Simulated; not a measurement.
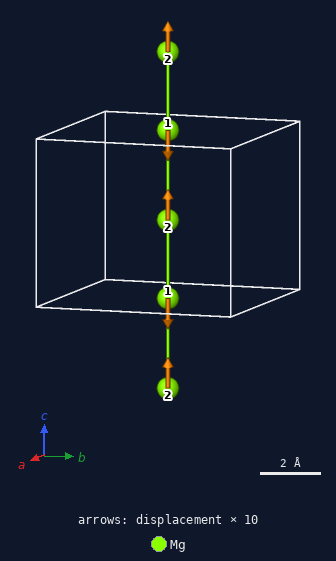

This is a relaxation of a wire of composition Mg. The starting structure is drawn; orange arrows show the displacements (the part carried along by the change of the cell is left out), 10 times their true length.

A ball-and-stick model of the cell of the calculation, with the vacuum cut short, seen slightly off an axis.

Case: dimerised chain of atoms.

Method: DFT PBE, scalar-relativistic, plane waves, PAW.

The input:
```yaml
crystal:
  lattice:
    - [9.0, 0.0, 0.0]
    - [0.0, 9.3, 0.0]
    - [0.0, 0.0, 5.7558123474]
  atoms:
    - { symbol: Mg, position: [0.5, 0.5, 0.0], spin: 0.5 }
    - { symbol: Mg, position: [0.5, 0.5, 0.465], spin: 0.5 }
basis:
  ecutwfc: 420
kpoints:
  mp_grid: { grid: [1, 1, 11] }
hamiltonian:
  xc: pbe
scf:
  occupations: { method: gaussian, width: 0.05 }
output:
  forces: true
  stress: true
  eigenvalues: true
  populations: true
  write_density: true
  write_potential: true
  elf: true
  volumetric_format: npy
magnetization:
  spin_polarized: true
relax:
  adjacent_minimum: "off"
  f_tol: 0.01
  max_steps: 45
  cell: { fix: [a, b, alpha, beta, gamma], stress_tol: 0.03 }
```

Run as
```bash
dft run input.yaml --threads 2 --pin off --max-ram 5120MiB --backend cpu --events-out ev --progress --plain --runs-dir out
```

**What did the optimiser do to the structure, and how much energy did it gain?**

The largest moves relative to the structure's centre, 0.11 Å, are those of Mg1 and Mg2. Along the periodic axis the drawn cell goes c 5.756 → 6.154 Å (+6.9 %). Near-neighbour distances that change, for instance: Mg1–Mg2 2.676 → 3.077 Å. The energy falls by 0.205 eV per cell of the calculation in 4 accepted moves (5 points after the start). Largest force component: 1.2 eV/Å at the start, 0.00044 eV/Å at the end. At 1 point the geometry stayed and the basis and grid were re-selected for the new cell (energy shift of 0.1 meV per cell of the calculation at most each time). The program noted that the starting moments weren't kept.

Limits of the set-up: the k-point mesh may be coarse for a cell with partly filled bands.

Timing: the PBE cell relaxation behind this (2 atoms in its input) took 58 s on 2 threads of Intel Xeon Platinum 8259CL (Skylake/Cascade Lake), with a peak memory of 0.69 GiB. The host was shared with other jobs. The program was a development build.
